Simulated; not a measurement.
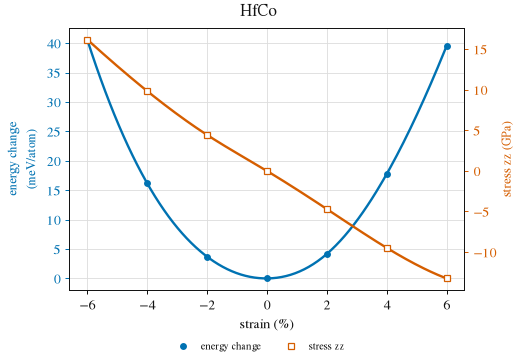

The picture above shows the energy change and stress zz against strain for HfCo, space group Pm-3m (No. 221).

Starting cell:
```yaml
crystal:
  lattice:
    - [3.11002, 0.00000, 0.00000]
    - [0.00000, 3.11002, 0.00000]
    - [0.00000, 0.00000, 3.11002]
  atoms:
    - { symbol: Hf, position: [0.50000, 0.50000, 0.50000] }
    - { symbol: Co, position: [0.00000, 0.00000, 0.00000] }
```

Calculation: energy, stress and cell of a relaxed crystal along a series of strains, atoms and what the cell freedom names relaxed within the symmetry; stress is positive in compression; plane waves with PAW datasets, Γ-centred k mesh; energies extrapolated to zero smearing. Level: PBEsol, no spin polarisation.

```tsv
setting	value
wave cutoff	420 eV
k mesh	14×14×14
occupations	Gaussian
smearing width	0.1 eV
strain kind	stretch along c with a and b held
cell freedom	cell held, only c stretched
```

Is the starting structure at a minimum along this coordinate?

Yes: the energy rises on both sides of the starting structure, which is therefore a minimum along this path.

What does the stress zz do across the range?

It falls from 16.18 GPa at strain −6 % to −13.24 GPa at 6 %, and changes sign near 0 %.

Is there a gap?

No, the levels on the k mesh show a metal at every point.

Keep in mind: no spin polarisation, a magnetic state may lie lower.

Time and hardware: 7 timed runs behind this (PBEsol single point; inputs of 2 atoms) needed 5.7 to 11 s of wall time each (median 10 s), on one thread (processor not recorded). The program was a development build.
